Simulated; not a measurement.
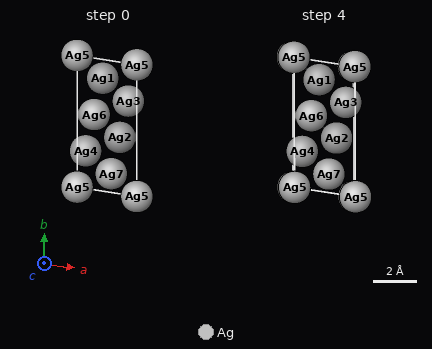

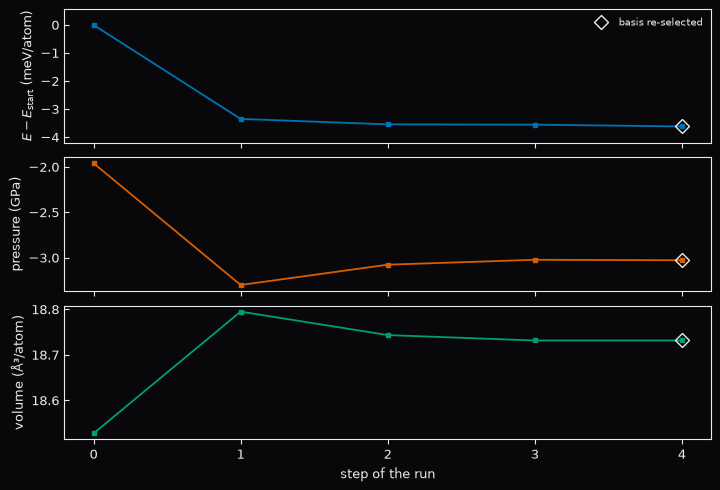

First and last geometry of a relaxation of crystalline Ag (set up in P-1), with the history of the run. Style: spheres-only. Shown: the reduced cell, along the c axis. Lengths and directions refer to the drawn axes.

Case: film's bulk on the substrate's plane, third vector and atoms relaxed.

All numbers below come from an electronic-structure code, DFT PBE, scalar-relativistic, plane waves, PAW.

The input:
```yaml
crystal:
  lattice:
    - [8.0172558625, 0.0, 0.0]
    - [-3.6223653375, 7.1522626438, 0.0]
    - [-1.6995899423, 0.3405839354, 2.2617610403]
  atoms:
    - { symbol: Ag, position: [0.1428571429, 0.7142857143, 0.0] }
    - { symbol: Ag, position: [0.5714285714, 0.8571428571, 0.0] }
    - { symbol: Ag, position: [0.2857142857, 0.4285714286, 0.0] }
    - { symbol: Ag, position: [0.7142857143, 0.5714285714, 0.0] }
    - { symbol: Ag, position: [0.0, 0.0, 0.0] }
    - { symbol: Ag, position: [0.4285714286, 0.1428571429, 0.0] }
    - { symbol: Ag, position: [0.8571428571, 0.2857142857, 0.0] }
basis:
  ecutwfc: 420
kpoints:
  mp_grid: { grid: [5, 5, 15] }
hamiltonian:
  xc: pbe
scf:
  occupations: { method: gaussian, width: 0.1 }
output:
  forces: true
  stress: true
  eigenvalues: true
relax:
  adjacent_minimum: "off"
  f_tol: 0.01
  max_steps: 50
  cell: { fix: [a, b, gamma], stress_tol: 0.1 }
```

Run as
```bash
dft run input.yaml --threads 8 --pin off --max-ram 20480MiB --backend cpu --events-out ev --progress --plain --runs-dir out
```

**What do the curves and the structures tell?**

It converged. No atom moves by more than 0.005 Å relative to the cell. The drawn cell changes as follows: a 2.850 → 2.903 Å (+1.9 %), b 6.500 → 6.436 Å (−1.0 %), c 7.430 → 7.464 Å (+0.5 %), α 107.4° → 107.9°, β 91.3° → 90.2°, γ 98.1° → 98.3°; the volume changes by +1.1 %. Some distances before and after: Ag1–Ag1 2.850 → 2.903 Å, Ag1–Ag3 2.872 → 2.909 Å, Ag1–Ag2 2.908 → 2.880 Å. The space group stays P-1 (No. 2). After 3 accepted moves (4 points after the start) the energy has fallen by 3.6 meV per atom. All forces vanish by symmetry, so only the cell relaxes. The pressure goes from −1.96 to −3.03 GPa. At 1 point the geometry stayed and the basis and grid were re-selected for the new cell (energy shift of 0.1 meV per atom at most each time).

Timing: the PBE cell relaxation behind this (7 atoms in its input) took 67 s on 8 threads of AMD EPYC 7R43 (Zen 3), with a peak memory of 1.7 GiB. The host was shared, and the program was a development build.
